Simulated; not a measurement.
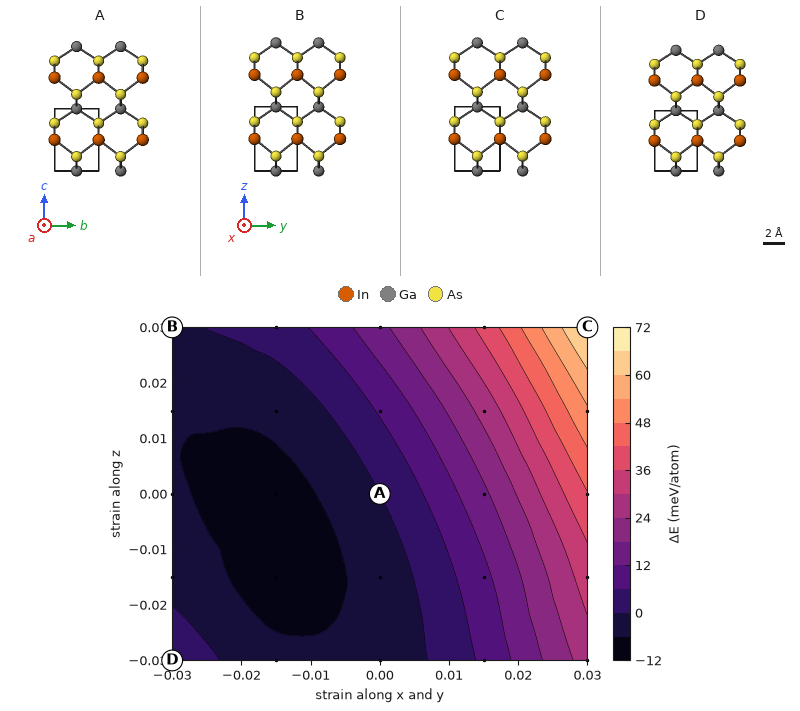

Energy scan for solid InGaAs₂ (P-4m2), in which the cell is strained equally along x and y and separately along z, with the atoms kept at their fractional coordinates. x, y and z are the Cartesian axes of the input. The map is interpolated between the computed points (dots). The lettered frames are marked on it. Style: ball-and-stick. Shown: the cell of the calculation, repeated 2 × 2 × 2 with one cell outlined, along the a axis.

Computed with DFT r2SCAN, scalar-relativistic, plane waves, PAW. Set-up: plane-wave cutoff 500 eV; k-point mesh 8 × 8 × 6; occupations gaussian; smearing width 0.03 eV; no spin polarisation. Energies (free energies at the smearing named) are counted from the cell as listed in its source, which wasn't relaxed.

Describe the energy landscape.

Answer. In pairs of (strain along x and y; strain along z): the lowest computed point lies at (−0.015, −0.015) (−8.1 meV/atom), the highest at (0.030, 0.030) (67.4 meV/atom). The valley is tilted: raising the in-plane strain is made harder by raising the strain along z. Over the ranges scanned the energy rises more along the first axis, the in-plane strain. The pressure runs from −6.1 GPa at (0.030, 0.030) to 3.6 GPa at (−0.030, −0.030). The frames lie at A (0.000, 0.000): 0.0 meV/atom, B (−0.030, 0.030): −0.9 meV/atom, C (0.030, 0.030): 67.4 meV/atom, D (−0.030, −0.030): 5.5 meV/atom.

Cost: 24 of the runs behind this (r2SCAN single point; inputs of 4 atoms) needed 11 to 93 s of wall time each (median 12 s), on one thread of AMD EPYC 9R45 (Zen 5) or Intel Xeon at 2.5 GHz (Skylake/Cascade Lake). Launch command: `dft run input.yaml --threads 1 --pin off --max-ram 2560MiB --backend cpu --events-out ev --progress --plain --runs-dir out`. The hosts were shared, and the program was a development build.
